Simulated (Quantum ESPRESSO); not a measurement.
# AlN (F-43m) in Quantum ESPRESSO: convergence with k mesh

Aim: find how far k mesh must go before the results for AlN settle, at PBEsol. This setting moves, with any that are tied to it; all else stays.

Everything below comes from runs of Quantum ESPRESSO 7.5. Logs are shortened: lines on timing, memory, paths and dates and some standing lists are left out, and cuts for length are marked.

## 1. The structure

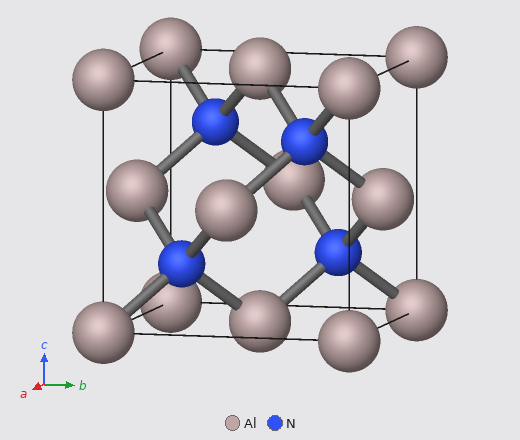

The structure, seen slightly off an axis (aluminium light grey, nitrogen blue).

Measurements of this composition are mostly on another form, of space group No. 186.

## 2. With k mesh 2 × 2 × 2

pw.in reads:

```
&CONTROL
  calculation = 'scf'
  prefix = 'pwscf'
  outdir = './tmp'
  pseudo_dir = './pseudo'
  tprnfor = .true.
  tstress = .true.
  disk_io = 'nowf'
/
&SYSTEM
  ibrav = 0
  nat = 2
  ntyp = 2
  ecutwfc = 84
  nbnd = 9
  occupations = 'smearing'
  smearing = 'fd'
  degauss = 0.00734986
/
&ELECTRONS
  conv_thr = 4d-10
  electron_maxstep = 120
  mixing_beta = 0.5
/
ATOMIC_SPECIES
Al    26.9815 Al.upf
N     14.0070 N.upf
CELL_PARAMETERS angstrom
   0.0000000000    2.1839935596    2.1839935596
   2.1839935596    0.0000000000    2.1839935596
   2.1839935596    2.1839935596    0.0000000000
ATOMIC_POSITIONS crystal
Al     0.0000000000    0.0000000000    0.0000000000
N      0.2500000000    0.2500000000    0.2500000000
K_POINTS automatic
2 2 2 0 0 0
```

Potentials or basis: PseudoDojo 0.4.1 SR PBEsol standard.

Started as:

```bash
$ OMP_NUM_THREADS=1 pw.x -in pw.in > pw.out
```

pw.out:

```text
This program is part of the open-source Quantum ESPRESSO suite
     for quantum simulation of materials; please cite
         "P. Giannozzi et al., J. Phys.:Condens. Matter 21 395502 (2009);
         "P. Giannozzi et al., J. Phys.:Condens. Matter 29 465901 (2017);
         "P. Giannozzi et al., J. Chem. Phys. 152 154105 (2020);
     in publications or presentations arising from this work. More details at

     Message from routine setup:
     using ibrav=0 with symmetry is DISCOURAGED, use correct ibrav instead

     G-vector sticks info
     --------------------
     sticks:   dense  smooth     PW     G-vecs:    dense   smooth      PW
     Sum         793     793    235                14553    14553    2277

     Using Slab Decomposition

     bravais-lattice index     =            0
     lattice parameter (alat)  =       5.8367  a.u.
     unit-cell volume          =     140.5985 (a.u.)^3
     number of atoms/cell      =            2
     number of atomic types    =            2
     number of electrons       =         8.00
     number of Kohn-Sham states=            9
     kinetic-energy cutoff     =      84.0000  Ry
     charge density cutoff     =     336.0000  Ry
     scf convergence threshold =      4.0E-10
     mixing beta               =       0.5000
     number of iterations used =            8  plain     mixing
     Exchange-correlation= PBESOL
                           (   1   4  10   8   0   0   0)

     celldm(1)=   5.836671  celldm(2)=   0.000000  celldm(3)=   0.000000
     celldm(4)=   0.000000  celldm(5)=   0.000000  celldm(6)=   0.000000

     crystal axes: (cart. coord. in units of alat)
               a(1) = (   0.000000   0.707107   0.707107 )
               a(2) = (   0.707107   0.000000   0.707107 )
               a(3) = (   0.707107   0.707107   0.000000 )

     reciprocal axes: (cart. coord. in units 2 pi/alat)
               b(1) = ( -0.707107  0.707107  0.707107 )
               b(2) = (  0.707107 -0.707107  0.707107 )
               b(3) = (  0.707107  0.707107 -0.707107 )

     PseudoPot. # 1 for Al read from file:
     Al.upf
     Pseudo is Norm-conserving + core correction, Zval =  3.0
     Generated using ONCVPSP code by D. R. Hamann
     Using radial grid of 1876 points,  6 beta functions with:
                l(1) =   0
                l(2) =   0
                l(3) =   1
                l(4) =   1
                l(5) =   2
                l(6) =   2

     PseudoPot. # 2 for N  read from file:
     N.upf
     Pseudo is Norm-conserving + core correction, Zval =  5.0
     Generated using ONCVPSP code by D. R. Hamann
     Using radial grid of 1058 points,  4 beta functions with:
                l(1) =   0
                l(2) =   0
                l(3) =   1
                l(4) =   1

     atomic species   valence    mass     pseudopotential
     Al                3.00    26.98150     Al( 1.00)
     N                 5.00    14.00700     N ( 1.00)

     24 Sym. Ops. (no inversion) found

   Cartesian axes

     site n.     atom                  positions (alat units)
         1        Al     tau(   1) = (   0.0000000   0.0000000   0.0000000  )
         2        N      tau(   2) = (   0.3535534   0.3535534   0.3535534  )

     number of k points=     3  Fermi-Dirac smearing, width (Ry)=  0.0073
                       cart. coord. in units 2pi/alat
        k(    1) = (   0.0000000   0.0000000   0.0000000), wk =   0.2500000
        k(    2) = (  -0.3535534  -0.3535534   0.3535534), wk =   1.0000000
        k(    3) = (  -0.7071068   0.0000000   0.0000000), wk =   0.7500000

     Dense  grid:    14553 G-vectors     FFT dimensions: (  36,  36,  36)

     Initial potential from superposition of free atoms

     starting charge       7.9977, renormalised to       8.0000
     Starting wfcs are    8 randomized atomic wfcs +    1 random wfcs

     Self-consistent Calculation

     iteration #  1     ecut=    84.00 Ry     beta= 0.50
     Davidson diagonalization with overlap
     ethr =  1.00E-02,  avg # of iterations =  4.7

     total energy              =     -25.22516411 Ry
     estimated scf accuracy    <       0.70174012 Ry
[... 71 lines left out ...]
     iteration # 12     ecut=    84.00 Ry     beta= 0.50
     Davidson diagonalization with overlap
     ethr =  5.46E-12,  avg # of iterations =  1.0

     End of self-consistent calculation

          k = 0.0000 0.0000 0.0000 (  1837 PWs)   bands (ev):

    -7.6711   7.4259   7.4259   7.4259  11.3068  19.4037  19.4037  19.4037
    24.5910

          k =-0.3536-0.3536 0.3536 (  1850 PWs)   bands (ev):

    -5.4734   1.2018   6.9143   6.9143  14.3446  16.9718  17.9599  17.9599
    24.8515

          k =-0.7071 0.0000 0.0000 (  1772 PWs)   bands (ev):

    -4.7907   2.2308   5.5161   5.5161  10.1134  15.4510  21.1816  22.7036
    22.7036

     the Fermi energy is     8.7704 ev

!    total energy              =     -25.41755169 Ry
     estimated scf accuracy    <          9.1E-11 Ry
     smearing contrib. (-TS)   =      -0.00000023 Ry
     internal energy E=F+TS    =     -25.41755145 Ry

     The total energy is F=E-TS. E is the sum of the following terms:
     one-electron contribution =      -0.98847511 Ry
     hartree contribution      =       5.85648547 Ry
     xc contribution           =      -8.48560260 Ry
     ewald contribution        =     -21.79995921 Ry

     convergence has been achieved in  12 iterations

     Forces acting on atoms (cartesian axes, Ry/au):

     atom    1 type  1   force =    -0.00000000    0.00000000   -0.00000000
     atom    2 type  2   force =     0.00000000   -0.00000000    0.00000000

     Total force =     0.000000     Total SCF correction =     0.000000

     Computing stress (Cartesian axis) and pressure

          total   stress  (Ry/bohr**3)                   (kbar)     P=       58.19
   0.00039557   0.00000000   0.00000000           58.19        0.00        0.00
   0.00000000   0.00039557   0.00000000            0.00       58.19        0.00
   0.00000000   0.00000000   0.00039557            0.00        0.00       58.19

=------------------------------------------------------------------------------=
   JOB DONE.
=------------------------------------------------------------------------------=
```

It took 1.3 s on 1 thread of Arm Neoverse V2, shared host; peak memory 0.05 GiB.

What came out:

```yaml
Free_energy: -345.8234 eV
Pressure: 5.8 GPa
Band_gap_on_the_k_mesh: 2.69 eV, indirect (least direct gap 3.88 eV)
```

## 3. With k mesh 3 × 3 × 3

Edit pw.in of step 2 so:

```diff
@@ -35,2 +35,2 @@
 K_POINTS automatic
-2 2 2 0 0 0
+3 3 3 0 0 0
```

Potentials or basis: PseudoDojo 0.4.1 SR PBEsol standard.

Started as:

```bash
$ OMP_NUM_THREADS=1 pw.x -in pw.in > pw.out
```

It took 1.6 s on 1 thread of Arm Neoverse V2, shared host; peak memory 0.05 GiB.

What came out:

| Property | Result |
| --- | --- |
| Free energy | -347.1016 eV |
| Pressure | 1.6 GPa |
| Band gap on the k mesh | 4.06 eV, direct |

## 4. With k mesh 4 × 4 × 4

Edit pw.in of step 3 so:

```diff
@@ -35,2 +35,2 @@
 K_POINTS automatic
-3 3 3 0 0 0
+4 4 4 0 0 0
```

Started as:

```bash
$ OMP_NUM_THREADS=1 pw.x -in pw.in > pw.out
```

It took 2.4 s on 1 thread of Arm Neoverse V2, shared host; peak memory 0.05 GiB.

Results:

| Item | Value |
| --- | --- |
| Free energy | -347.2700 eV |
| Pressure | 1.3 GPa |
| Band gap on the k mesh | 3.16 eV, indirect (least direct gap 4.10 eV) |

## 5. With k mesh 6 × 6 × 6

Edit pw.in of step 4 so:

```diff
@@ -35,2 +35,2 @@
 K_POINTS automatic
-4 4 4 0 0 0
+6 6 6 0 0 0
```

Started as:

```bash
$ OMP_NUM_THREADS=1 pw.x -in pw.in > pw.out
```

Run time: 4 s. Hardware: 1 thread of Arm Neoverse V2, shared host; peak memory 0.05 GiB.

Results:

| Property | Result |
| --- | --- |
| Free energy | -347.3069 eV |
| Pressure | 1.2 GPa |
| Band gap on the k mesh | 3.19 eV, indirect (least direct gap 4.12 eV) |

## 6. With k mesh 8 × 8 × 8

Edit pw.in of step 5 so:

```diff
@@ -35,2 +35,2 @@
 K_POINTS automatic
-6 6 6 0 0 0
+8 8 8 0 0 0
```

Potentials or basis: PseudoDojo 0.4.1 SR PBEsol standard.

Started as:

```bash
$ OMP_NUM_THREADS=1 pw.x -in pw.in > pw.out
```

It took 6.7 s on 1 thread of Arm Neoverse V2, shared host; peak memory 0.05 GiB.

Results (log left out):

| Item | Value |
| --- | --- |
| Free energy | -347.3087 eV |
| Pressure | 1.2 GPa |
| Band gap on the k mesh | 3.19 eV, indirect (least direct gap 4.12 eV) |

## 7. With k mesh 9 × 9 × 9

Edit pw.in of step 6 so:

```diff
@@ -35,2 +35,2 @@
 K_POINTS automatic
-8 8 8 0 0 0
+9 9 9 0 0 0
```

Started as:

```bash
$ OMP_NUM_THREADS=1 pw.x -in pw.in > pw.out
```

Run time: 10 s. Hardware: 1 thread of Arm Neoverse V2, shared host; peak memory 0.05 GiB.

It converged, with:

| Property | Result |
| --- | --- |
| Free energy | -347.3088 eV |
| Pressure | 1.2 GPa |
| Band gap on the k mesh | 3.37 eV, indirect (least direct gap 4.12 eV) |

## 8. With k mesh 10 × 10 × 10

Edit pw.in of step 7 so:

```diff
@@ -35,2 +35,2 @@
 K_POINTS automatic
-9 9 9 0 0 0
+10 10 10 0 0 0
```

Started as:

```bash
$ OMP_NUM_THREADS=1 pw.x -in pw.in > pw.out
```

Run time: 13 s. Hardware: 1 thread of Arm Neoverse V2, shared host; peak memory 0.05 GiB.

The run converged. Its results:

* Free energy: -347.3089 eV
* Pressure: 1.2 GPa
* Band gap on the k mesh: 3.19 eV, indirect (least direct gap 4.12 eV)

## 9. With k mesh 12 × 12 × 12

Edit pw.in of step 8 so:

```diff
@@ -35,2 +35,2 @@
 K_POINTS automatic
-10 10 10 0 0 0
+12 12 12 0 0 0
```

Potentials or basis: PseudoDojo 0.4.1 SR PBEsol standard.

Started as:

```bash
$ OMP_NUM_THREADS=1 pw.x -in pw.in > pw.out
```

Wall time 20 s (1 thread of Arm Neoverse V2, shared host); peak memory 0.05 GiB.

It converged, with:

| Quantity | Value |
| --- | --- |
| Free energy | -347.3089 eV |
| Pressure | 1.2 GPa |
| Band gap on the k mesh | 3.19 eV, indirect (least direct gap 4.12 eV) |

## 10. With k mesh 14 × 14 × 14

Edit pw.in of step 9 so:

```diff
@@ -35,2 +35,2 @@
 K_POINTS automatic
-12 12 12 0 0 0
+14 14 14 0 0 0
```

Started as:

```bash
$ OMP_NUM_THREADS=1 pw.x -in pw.in > pw.out
```

Wall time 29 s (1 thread of Arm Neoverse V2, shared host); peak memory 0.06 GiB.

Results (log left out):

| Item | Value |
| --- | --- |
| Free energy | -347.3089 eV |
| Pressure | 1.2 GPa |
| Band gap on the k mesh | 3.19 eV, indirect (least direct gap 4.12 eV) |

## 11. Result

| k mesh | energy less the tightest run, at zero smearing (meV/atom) | pressure (GPa) | gap on the mesh (eV) | SCF cycles | CPU time (s) | peak memory (GiB) |
| --- | --- | --- | --- | --- | --- | --- |
| 2 × 2 × 2 | 742.73 | 5.82 | 2.687 | 12 | 1.3 | 0.05 |
| 3 × 3 × 3 | 103.64 | 1.62 | 4.061 | 12 | 1.6 | 0.05 |
| 4 × 4 × 4 | 19.43 | 1.25 | 3.158 | 11 | 2.4 | 0.05 |
| 6 × 6 × 6 | 0.99 | 1.21 | 3.186 | 10 | 4 | 0.05 |
| 8 × 8 × 8 | 0.07 | 1.21 | 3.188 | 10 | 6.7 | 0.05 |
| 9 × 9 × 9 | 0.02 | 1.21 | 3.373 | 13 | 10 | 0.05 |
| 10 × 10 × 10 | 0.01 | 1.21 | 3.188 | 13 | 13 | 0.05 |
| 12 × 12 × 12 | 0.00 | 1.21 | 3.188 | 13 | 20 | 0.05 |
| 14 × 14 × 14 | 0.00 | 1.21 | 3.188 | 13 | 29 | 0.06 |

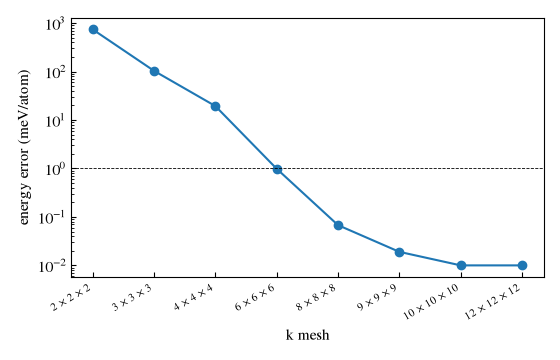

Size of the energy error against the tightest run, which is left out; errors under 0.01 meV/atom are drawn at 0.01, and the dashed line marks 1 meV/atom.

Against the tightest run, the energy stays within 1 meV/atom from 6 × 6 × 6 on; the pressure stays within 0.1 GPa from 4 × 4 × 4 on; the gap on the mesh stays within 0.01 eV from 10 × 10 × 10 on. Meshes of other sizes hit other points, so gaps and Fermi surfaces needn't settle smoothly. The tightest run that finished is the yardstick and may itself not be fully converged.
